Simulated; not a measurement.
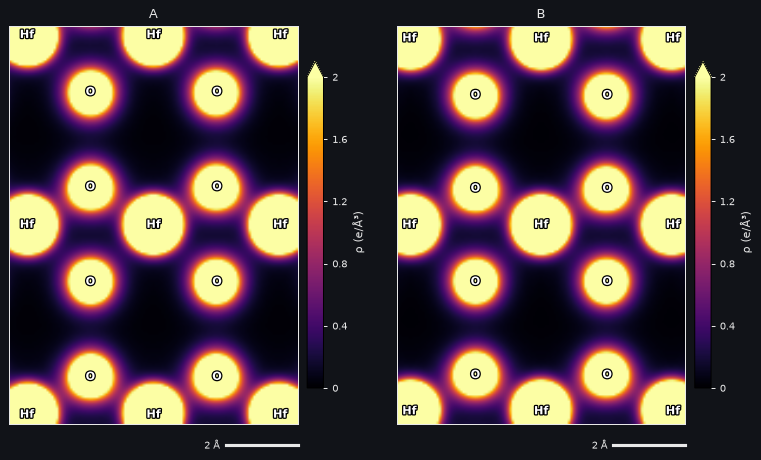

HfO2. The valence charge density (pseudo) of two cells that differ in size and shape, on the (100) plane of each (indices in the axes of the calculation cell), at one length scale and on one colour scale: B has 11.5 Å³ an atom and A 10.8.

Level of theory: DFT, HSE06, plane waves, PAW.

In a PAW calculation such maps are meaningful between the atoms, not at the nuclei.

The larger cell:

```
Hf O
1.0
     3.64823    0.00000    0.00000
     0.00000    3.64823    0.00000
     0.00000    0.00000    5.16244
Hf O
2 4
Direct
  0.50000 0.50000 0.50000
  0.00000 0.00000 0.00000
  0.00000 0.50000 0.69333
  0.50000 0.00000 0.80667
  0.50000 0.00000 0.30667
  0.00000 0.50000 0.19333
```

The smaller cell: a = 3.505 Å, b = 3.505 Å, c = 5.256 Å, α = 90.00°, β = 90.00°, γ = 90.00°.

> What changes from the larger cell to the smaller?

From the larger cell to the smaller, the shortest Hf–O contact goes from 2.08 to 2.04 Å, and the density at its midpoint from 0.78 to 0.87 e/Å³; the pressure goes from −8 to 8 GPa; the Kohn–Sham gap goes from 6.0 eV to 6.4 eV.

Run times: of two timed runs behind this (HSE06 single point; inputs of 6 atoms), the shorter took 38 s of wall time and the longer 39 s, on one NVIDIA H100 GPU, with 2 threads of AMD EPYC 7R13 (Zen 3). The hosts were shared, and the program was a development build.
